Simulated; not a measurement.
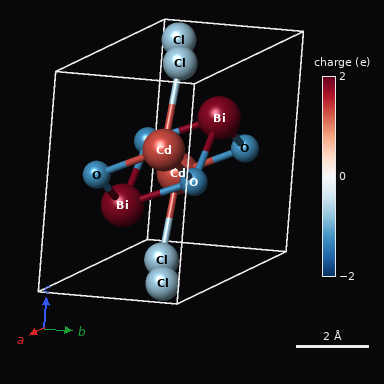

The figure gives a ball-and-stick picture of the atoms, viewed slightly off an axis. The simulation cell is outlined; an atom on or near a face, edge or corner is repeated at each equivalent position. The atoms of this CdBiClO$_{2}$ cell are coloured by their Bader charge.

Computational set-up: DFT, PAW plane waves, r2SCAN, an energy cutoff of 500 eV, Brillouin-zone sampling on a 4×6×4 mesh, Fermi-Dirac smearing of 0.058 eV, no spin polarisation.

Question: Who donates electrons here and who accepts them?

Answer: Most positive: Bi; most negative: O. Charges: about Cd +1.3 e; Bi +1.8 e; Cl -0.7 e; O -1.2 e. The transfer is large, as in an ionic solid.

The geometry is that of a measured structure from the Crystallography Open Database, scaled to 104.8 % of the listed volume, without relaxation. It went into a calculation with the program.

At this level of theory the cell isn't at rest (force components up to 1.2 eV/Å), so its distances can differ from those at equilibrium, the more so the softer the solid.

The run behind this (10 atoms in its input) took 3.5 min (wall time) on one thread (processor not recorded). The program was a development build.
